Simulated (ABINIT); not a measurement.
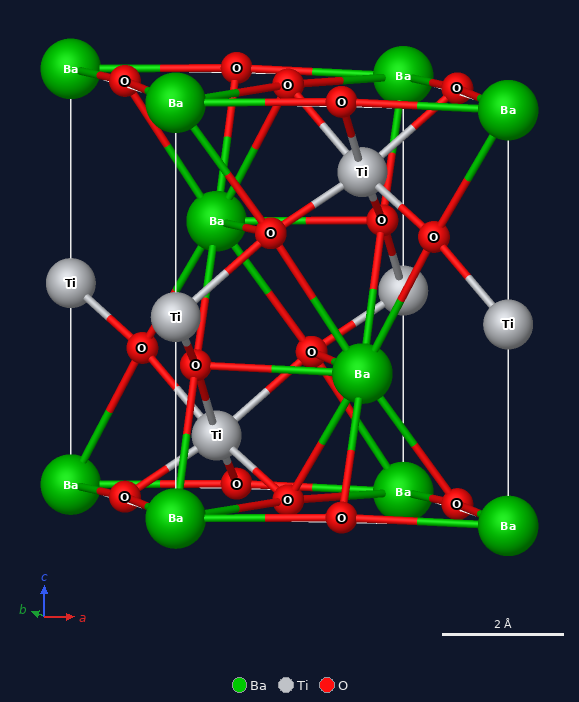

**Figure 1.** The structure as given in the input (ball-and-stick view of the cell 3 times as large as that of the calculation, set on its symmetry axes, seen at an oblique angle).

# Optical-spectrum calculation, with input and output: BaTiO3 (part 1 of 2)

BaTiO3 (R3m, 5 atoms in the cell), computed with Kohn-Sham DFT of a periodic cell, LDA, PseudoDojo NC SR LDA v0.4.1 standard, no spin polarisation (ABINIT 10.8.3).

The structure derives from an entry of the Crystallography Open Database.

The input:
```
# Datasets
ndtset 3

# Pseudopotentials
pp_dirpath "./"
pseudos "Ba.upf, Ti.upf, O.upf"

# Structure
acell 4.0042 4.0042 4.0042 Angstrom
rprim
     0.7061002468     0.4076671676     0.5789904333
    -0.7061002468     0.4076671676     0.5789904333
     0.0000000000    -0.8153343352     0.5789904333
ntypat 3
znucl 56 22 8
natom 5
typat 1 2 3 3 3
xred
            0.0            0.0            0.0
   0.4845000000   0.4845000000   0.4845000000
   0.5086000000   0.0175000000   0.5086000000
   0.0175000000   0.5086000000   0.5086000000
   0.5086000000   0.5086000000   0.0175000000

# Plane-wave basis
ecut 35.0

# k points
ngkpt 8 8 8
nshiftk 1
shiftk 0.0 0.0 0.0
istwfk *1

# Exchange and correlation
ixc 7

# Bands and occupations
occopt 1

# SCF cycle
nstep 80
diemac 6.0

# Output
iomode 3
prteig 0
prtebands 0

# Dataset 1: ground state
nband1 20
tolvrs1 1.0e-12
prtden1 1
prtwf1 0
kptopt1 1

# Dataset 2: empty bands at fixed density
iscf2 -2
getden2 1
nband2 32
nbdbuf2 4
tolwfr2 1.0e-12
nstep2 120
prtden2 0
kptopt2 1

# Dataset 3: wave functions and velocity matrix elements in the full zone
optdriver3 8
wfk_task3 "wfk_optics_fullbz"
getwfk3 2
nband3 28
kptopt3 1
prtevk3 1
inclvkb3 2
```

File optic.abi:
```
&FILES
 ddkfile_1 = 'runo_DS3_1_EVK.nc',
 ddkfile_2 = 'runo_DS3_2_EVK.nc',
 ddkfile_3 = 'runo_DS3_3_EVK.nc',
 wfkfile = 'runo_DS3_WFK.nc'
/
&PARAMETERS
 broadening = 0.005512,
 domega = 0.002,
 maxomega = 0.8,
 scissor = 0.018375,
 tolerance = 0.002
/
&COMPUTATIONS
 num_lin_comp = 2,
 lin_comp = 11,33,
 num_nonlin_comp = 2,
 nonlin_comp = 333,311
/
```

Run on 1 thread of Arm Neoverse V1, 24 GiB of memory available, shared host.

Launch command:
```bash
abinit run.abi > log 2>&1
optic optic.abi > optic.log 2>&1
```

Log:
```
.Version 10.8.3 of ABINIT
 DATASET    1 : space group R3 m (#160); Bravais hR (rhombohedral)
================================================================================
 Values of the parameters that define the memory need for DATASET  1.
     intxc =       0    ionmov =       0      iscf =       7    lmnmax =       6
     lnmax =       6     mgfft =      45  mpssoang =       3    mqgrid =    3001
     natom =       5  nloc_mem =       1    nspden =       1   nspinor =       1
    nsppol =       1      nsym =       6    n1xccc =    2501    ntypat =       3
    occopt =       1   xclevel =       1
       mpw =        4337          nfft =       91125          nkpt =          65
================================================================================
================================================================================

 DATASET    2 : space group R3 m (#160); Bravais hR (rhombohedral)
================================================================================
 Values of the parameters that define the memory need for DATASET  2.
     intxc =       0    ionmov =       0      iscf =      -2    lmnmax =       6
     lnmax =       6     mgfft =      45  mpssoang =       3    mqgrid =    3001
     natom =       5  nloc_mem =       1    nspden =       1   nspinor =       1
    nsppol =       1      nsym =       6    n1xccc =    2501    ntypat =       3
    occopt =       1   xclevel =       1
       mpw =        4337          nfft =       91125          nkpt =          65
================================================================================
================================================================================

 DATASET    3 : space group R3 m (#160); Bravais hR (rhombohedral)
================================================================================
 Values of the parameters that define the memory need for DATASET  3.
     intxc =       0    ionmov =       0      iscf =       7    lmnmax =       6
     lnmax =       6     mgfft =      45  mpssoang =       3    mqgrid =    3001
     natom =       5  nloc_mem =       1    nspden =       1   nspinor =       1
    nsppol =       1      nsym =       6    n1xccc =    2501    ntypat =       3
    occopt =       1   xclevel =       1
       mpw =        4337          nfft =       91125          nkpt =          65
================================================================================
================================================================================

--------------------------------------------------------------------------------
------------- Echo of variables that govern the present computation ------------
--------------------------------------------------------------------------------
 -outvars: echo values of preprocessed input variables --------
            acell      7.5668413534E+00  7.5668413534E+00  7.5668413534E+00 Bohr
              amu      1.37327000E+02  4.78800000E+01  1.59994000E+01
           diemac      6.00000000E+00
             ecut      3.50000000E+01 Hartree
           getden1          0
           getden2          1
           getden3          0
           getwfk1          0
           getwfk2          0
           getwfk3          2
             iscf1          7
             iscf2         -2
             iscf3          7
                       outvar_i_n : Printing only first  50 k-points.
              ixc           7
           jdtset        1    2    3
                       outvar_i_n : Printing only first  50 k-points.
         kptrlatt        8    0    0      0    8    0      0    0    8
          kptrlen      6.05347308E+01
            natom           5
            nband1         20
            nband2         32
            nband3         28
           nbdbuf1          0
           nbdbuf2          4
           nbdbuf3          0
           ndtset           3
            ngfft          45      45      45
             nkpt          65
            nstep1         80
            nstep2        120
            nstep3         80
             nsym           6
           ntypat           3
        optdriver1          0
        optdriver2          0
        optdriver3          8
           prtden1          1
           prtden2          0
           prtden3          1
        prtebands           0
           prteig           0
           prtevk1          0
           prtevk2          0
           prtevk3          1
            prtwf1          0
            prtwf2          1
            prtwf3          1
            rprim      7.0610024680E-01  4.0766716760E-01  5.7899043330E-01
                      -7.0610024680E-01  4.0766716760E-01  5.7899043330E-01
                       0.0000000000E+00 -8.1533433520E-01  5.7899043330E-01
          spgroup         160
           tolvrs1     1.00000000E-12
           tolvrs2     0.00000000E+00
           tolvrs3     0.00000000E+00
           tolwfr1     0.00000000E+00
           tolwfr2     1.00000000E-12
           tolwfr3     0.00000000E+00
            typat      1  2  3  3  3
         wfk_task1          0
         wfk_task2          0
         wfk_task3          7
                       outvars : Printing only first  50 k-points.
           xangst      0.0000000000E+00  0.0000000000E+00  0.0000000000E+00
                       3.9801939823E-17 -3.9420468885E-17  3.3697849421E+00
                       1.3885197413E+00 -8.0166224649E-01  2.3988417472E+00
                      -1.3885197413E+00 -8.0166224649E-01  2.3988417472E+00
                      -4.9713137928E-17  1.6033244930E+00  2.3988417472E+00
            xcart      0.0000000000E+00  0.0000000000E+00  0.0000000000E+00
                       7.5214765545E-17 -7.4493889947E-17  6.3679706438E+00
                       2.6239220315E+00 -1.5149220913E+00  4.5331539217E+00
                      -2.6239220315E+00 -1.5149220913E+00  4.5331539217E+00
                      -9.3944215542E-17  3.0298441827E+00  4.5331539217E+00
             xred      0.0000000000E+00  0.0000000000E+00  0.0000000000E+00
                       4.8450000000E-01  4.8450000000E-01  4.8450000000E-01
                       5.0860000000E-01  1.7500000000E-02  5.0860000000E-01
                       1.7500000000E-02  5.0860000000E-01  5.0860000000E-01
                       5.0860000000E-01  5.0860000000E-01  1.7500000000E-02
            znucl       56.00000   22.00000    8.00000

================================================================================

 chkinp: Checking input parameters for consistency, jdtset=   1.

 chkinp: Checking input parameters for consistency, jdtset=   2.

 chkinp: Checking input parameters for consistency, jdtset=   3.

================================================================================
== DATASET  1 ==================================================================

--- !DatasetInfo
iteration_state: {dtset: 1, }
dimensions: {natom: 5, nkpt: 65, mband: 20, nsppol: 1, nspinor: 1, nspden: 1, mpw: 4337, }
cutoff_energies: {ecut:  35.0, pawecutdg:  -1.0, }
electrons: {nelect:   4.00000000E+01, charge:   0.00000000E+00, occopt:   1.00000000E+00, tsmear:   1.00000000E-02, }
meta: {optdriver: 0, ionmov: 0, optcell: 0, iscf: 7, paral_kgb: 0, }
...

 Exchange-correlation functional for the present dataset will be:
  LDA: Perdew-Wang 92 LSD fit to Ceperley-Alder data - ixc=7
  J.P.Perdew and Y.Wang, PRB 45, 13244 (1992)

 Real(R)+Recip(G) space primitive vectors, cartesian coordinates (Bohr,Bohr^-1):
 R(1)=  5.3429485  3.0847528  4.3811288  G(1)=  0.0935813  0.0540292  0.0760839
 R(2)= -5.3429485  3.0847528  4.3811288  G(2)= -0.0935813  0.0540292  0.0760839
 R(3)=  0.0000000 -6.1695056  4.3811288  G(3)=  0.0000000 -0.1080584  0.0760839
 Unit cell volume ucvol=  4.3325005E+02 bohr^3
 Angles (23,13,12)=  8.98370000E+01  8.98370000E+01  8.98370000E+01 degrees

 getcut: wavevector=  0.0000  0.0000  0.0000  ngfft=  45  45  45
         ecut(hartree)=     35.000   => boxcut(ratio)=   2.18345

--- Pseudopotential description ------------------------------------------------
- pspini: atom type   1  psp file is ./Ba.upf
  56.00000  10.00000  180309                  znucl, zion, pspdat
12 -1012 2 -1 1912                            pspcod,pspxc,lmax,lloc,mmax
     nproj     2     2     2

- pspini: atom type   2  psp file is ./Ti.upf
  22.00000  12.00000  180309                  znucl, zion, pspdat
12 -1012 2 -1 1568                            pspcod,pspxc,lmax,lloc,mmax
     nproj     2     2     2

- pspini: atom type   3  psp file is ./O.upf
   8.00000   6.00000  201201                  znucl, zion, pspdat
12 -1012 2 -1 926                             pspcod,pspxc,lmax,lloc,mmax
     nproj     2     2     1

   2.38488445E+03                                ecore*ucvol(ha*bohr**3)
--------------------------------------------------------------------------------

================================================================================

--- !BeginCycle
iteration_state: {dtset: 1, }
solver: {iscf: 7, nstep: 80, nline: 4, wfoptalg: 0, }
tolerances: {tolvrs: 1.00E-12, }
...

     iter   Etot(hartree)      deltaE(h)  residm     vres2
 ETOT  1  -136.79914649405    -1.368E+02 2.738E-01 1.311E+03
 ETOT  2  -134.03354824032     2.766E+00 3.702E-02 1.278E+04
 ETOT  3  -137.34035479423    -3.307E+00 5.237E-02 1.867E+02
 ETOT  4  -137.35708103606    -1.673E-02 1.102E-02 1.439E+02
 ETOT  5  -137.39191879724    -3.484E-02 1.039E-03 1.905E+01
 ETOT  6  -137.39395733065    -2.039E-03 1.785E-04 6.855E+00
 ETOT  7  -137.39541687928    -1.460E-03 9.264E-05 4.986E-01
 ETOT  8  -137.39558088430    -1.640E-04 1.423E-05 9.545E-02
 ETOT  9  -137.39561052814    -2.964E-05 6.077E-06 3.150E-03
 ETOT 10  -137.39561150247    -9.743E-07 7.252E-07 1.739E-03
 ETOT 11  -137.39561174891    -2.464E-07 4.267E-07 8.626E-04
 ETOT 12  -137.39561185957    -1.107E-07 5.578E-08 1.954E-04
 ETOT 13  -137.39561189085    -3.128E-08 3.270E-08 8.250E-06
 ETOT 14  -137.39561189339    -2.544E-09 5.192E-09 4.376E-06
 ETOT 15  -137.39561189483    -1.437E-09 2.157E-09 1.366E-06
 ETOT 16  -137.39561189518    -3.528E-10 5.527E-10 3.027E-07
 ETOT 17  -137.39561189528    -9.680E-11 2.711E-10 1.365E-07
 ETOT 18  -137.39561189532    -3.834E-11 5.892E-11 2.366E-09
 ETOT 19  -137.39561189532    -3.979E-13 2.781E-11 8.575E-10
 ETOT 20  -137.39561189532    -3.439E-12 6.398E-12 1.541E-09
 ETOT 21  -137.39561189532     9.663E-13 2.655E-12 3.590E-11
 ETOT 22  -137.39561189532    -2.700E-12 5.965E-13 3.185E-11
 ETOT 23  -137.39561189532     2.359E-12 3.258E-13 3.297E-12
 ETOT 24  -137.39561189533    -5.485E-12 7.352E-14 1.048E-11
 ETOT 25  -137.39561189532     2.416E-12 3.901E-14 2.942E-12
 ETOT 26  -137.39561189533    -3.126E-12 8.599E-15 2.771E-13

 At SCF step   26       vres2   =  2.77E-13 < tolvrs=  1.00E-12 =>converged.

 Cartesian components of stress tensor (hartree/bohr^3)
  sigma(1 1)=  2.42711783E-04  sigma(3 2)=  0.00000000E+00
  sigma(2 2)=  2.42711781E-04  sigma(3 1)=  0.00000000E+00
  sigma(3 3)=  2.43859873E-04  sigma(2 1)=  0.00000000E+00
```
